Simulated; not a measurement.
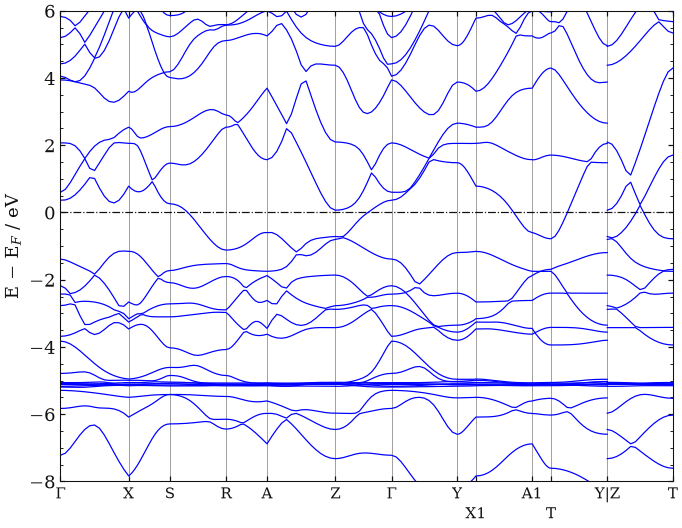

Band structure. Energies are counted from the Fermi level.

Calculation on LuNiC₂, space group Amm2 (No. 38), 4 atoms in the primitive cell; a = 3.45 Å, b = 3.70 Å, c = 3.70 Å, α = 74.00°, β = 90.00°, γ = 90.00°.

Level of theory: BLYP, built-in PAW, collinear spin, ferromagnetic start that ends with little or no moment, no spin-orbit coupling, 8×8×8 k mesh, 420 eV cutoff, Fermi-Dirac smearing of 0.05 eV.

### Metal, semiconductor or insulator?

A metal: 1 band crosses the Fermi level along this path.

### Which levels at Γ lie nearest to the Fermi level?

At Γ the nearest levels lie 1.39 eV below and 0.36 eV above the Fermi level.

Spin-orbit coupling is left out, which matters for Lu. The PAW data sets were made with another functional. Semilocal functionals put the filled 4f levels of Lu too high. The cell is at 11 GPa in this functional. The cell is a database's computed one. In reduced coordinates of the cell that was run, X is (0, 0.392, −0.392), S is (0, 0, −0.5), R is (−0.5, 0, −0.5), A is (−0.5, 0.392, −0.392), Z is (−0.5, 0, 0), Y is (0, −0.5, −0.5), X1 is (0, −0.392, −0.608), A1 is (−0.5, −0.392, −0.608) and T is (−0.5, −0.5, −0.5).

Timing: the BLYP band structure behind this (4 atoms in its input) took 25 s of wall time on 2 threads of Intel Xeon 6975P-C (Granite Rapids), with a peak memory of 0.64 GiB. Command: `dft run input.yaml --threads 2 --pin off --max-ram 5632MiB --backend cpu --events-out ev --progress --plain --runs-dir out`. The host was shared, so the time is rough. The program was a development build.
